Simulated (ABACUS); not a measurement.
**Energy of SnS along an even scaling of the cell**

System: SnS (Pnma, 8 atoms in the cell).
Method: Kohn-Sham DFT of a periodic cell, PBEsol, PseudoDojo NC SR 0.5 PBE standard, no spin polarisation (ABACUS 3.10.1).

The 7 runs differ only in the geometry, by an even scaling of the cell at fixed fractional positions. The structure derives from an entry of the Crystallography Open Database.

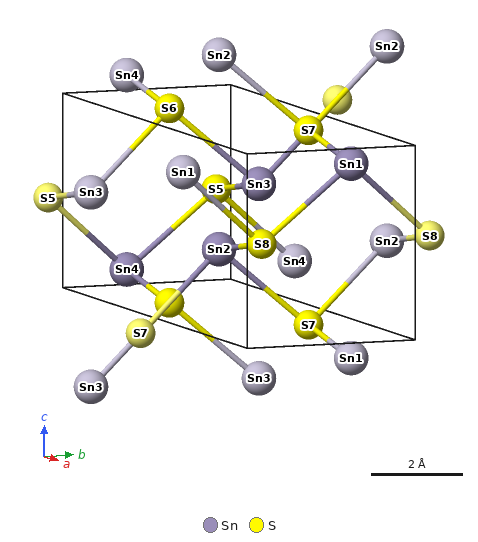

Figure 1. The structure of run 4 (ball-and-stick view of the cell of the calculation, seen slightly off an axis; neighbours outside the cell are drawn fainter; atoms are numbered from 1 in the order of the input). An atom can appear more than once, as a periodic image.

**Input file of run 4**
```
INPUT_PARAMETERS
suffix              SnS
calculation         scf
basis_type          pw
pseudo_dir          ./
symmetry            1
dft_functional      pbesol
ecutwfc             73
pseudo_rcut         7
nspin               1
nbands              48
ks_solver           dav
smearing_method     fd
smearing_sigma      0.00367493
scf_thr             1e-08
scf_nmax            100
mixing_type         broyden
mixing_beta         0.7
cal_force           1
cal_stress          1
kpar                4
```

**File STRU of run 4**
```
ATOMIC_SPECIES
Sn 118.7100 Sn.upf
S 32.0600 S.upf

LATTICE_CONSTANT
1.8897261246

LATTICE_VECTORS
11.2000000000 0.0000000000 0.0000000000
0.0000000000 3.9870000000 0.0000000000
0.0000000000 0.0000000000 4.3340000000

ATOMIC_POSITIONS
Direct

Sn
0.0
4
0.8806000000 0.7500000000 0.8802000000 1 1 1
0.6194000000 0.2500000000 0.3802000000 1 1 1
0.3806000000 0.7500000000 0.6198000000 1 1 1
0.1194000000 0.2500000000 0.1198000000 1 1 1

S
0.0
4
0.1492000000 0.7500000000 0.5207000000 1 1 1
0.3508000000 0.2500000000 0.0207000000 1 1 1
0.6492000000 0.7500000000 0.9793000000 1 1 1
0.8508000000 0.2500000000 0.4793000000 1 1 1
```

**File KPT of run 4**
```
K_POINTS
0
Gamma
2 6 5 0 0 0
```

Command:
```bash
OMP_NUM_THREADS=1 mpirun -np 4 abacus > log
```

Run 3 differs from it as follows:
```diff
-11.2000000000 0.0000000000 0.0000000000
-0.0000000000 3.9870000000 0.0000000000
-0.0000000000 0.0000000000 4.3340000000
+11.1248299498 0.0000000000 0.0000000000
+0.0000000000 3.9602408045 0.0000000000
+0.0000000000 0.0000000000 4.3049118752
```

**Results, with one run withheld**

| run | volume per atom (Å³) | free energy per atom, from the lowest run given (meV) | pressure (GPa) | gap on the mesh (eV) |
| --- | --- | --- | --- | --- |
| 1 | 22.740 | 13.90 | 3.73 | 0.65 |
| 2 | 23.224 | 4.99 | 2.18 | 0.71 |
| 3 | 23.708 | ? | ? | ? |
| 4 | 24.192 | 0.00 | −0.45 | 0.78 |
| 5 | 24.675 | 3.06 | −1.57 | 0.82 |
| 6 | 25.159 | 9.32 | −2.58 | 0.86 |
| 7 | 25.643 | 18.47 | −3.48 | 0.89 |

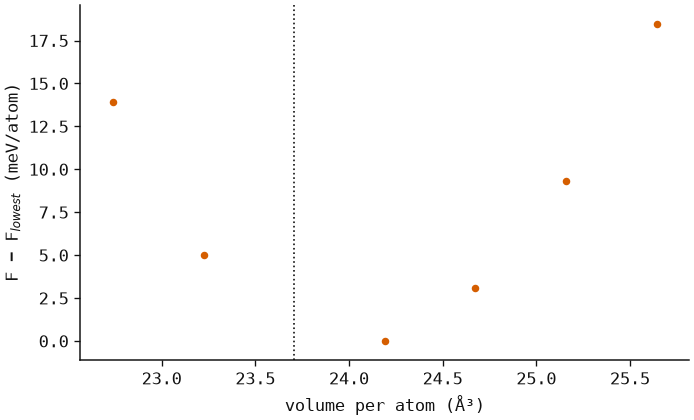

Figure 2. Free energy per atom of the runs given; the dotted line marks run 3.

What should run 3 give?

A cubic polynomial in V^(−2/3) (the Birch–Murnaghan form), fitted to the 6 runs given, misses them by under 0.01 meV per atom. With x = V^(−2/3) − 0.11941 Å⁻², it reads F = 0.13472 − 1042.1 x + 7.0978e+05 x² + 9.8833e+05 x³ (meV per atom). At run 3 it gives 0.51 meV per atom, and the run itself gives 0.51. The slope of the fit gives a pressure −dF/dV of 0.80 GPa there, and the run prints 0.79 GPa. The fit has its minimum at 24.013 Å³ per atom, where V d²F/dV² gives 60.9 GPa. Cell shape and fractional positions are held, so this is the stiffness under even scaling; the relaxed bulk modulus wasn't computed and can be far lower in a crystal of layers, chains or molecules like this one. The gap on the mesh goes, without turning, from 0.65 eV in run 1 to 0.89 eV in run 7; run 3 has 0.74 eV. These are gaps of this functional on this mesh, which can miss the band edges; they aren't the measured gap.

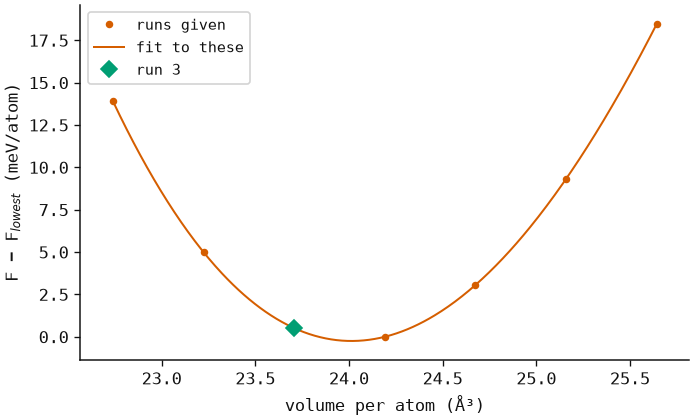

Figure 3. The fit and the withheld run.

**Some lines of the output (run 3)**
```
[...]
                             Volume (A^3) = 189.661
 E_Fermi        0.6527773576         8.8814915889
 E_Fermi        0.6677717249         9.0855004223
 E_Fermi        0.6613203659         8.9977251800
 E_Fermi        0.6621521247         9.0090418389
 E_Fermi        0.6621981210         9.0096676506
 E_Fermi        0.6622393712         9.0102288885
 E_Fermi        0.6622583348         9.0104869018
 E_KS(sigma->0) -716.9130881502      -9754.1029696187
 E_Fermi        0.6622645651         9.0105716686
 final etot is -9754.1029892 eV
 EFERMI = 9.0105716686 eV
 TOTAL-PRESSURE: 7.947673 KBAR
 !FINAL_ETOT_IS -9754.1029892456590460 eV
```

Cost: 7 timed runs behind this (PBEsol equation of state; inputs of 8 atoms) needed 2.2 to 2.3 min of wall time each (median 2.2 min), on 4 MPI ranks of Intel Xeon Platinum 8259CL (Skylake/Cascade Lake). The hosts were shared with other jobs, which can slow a run.
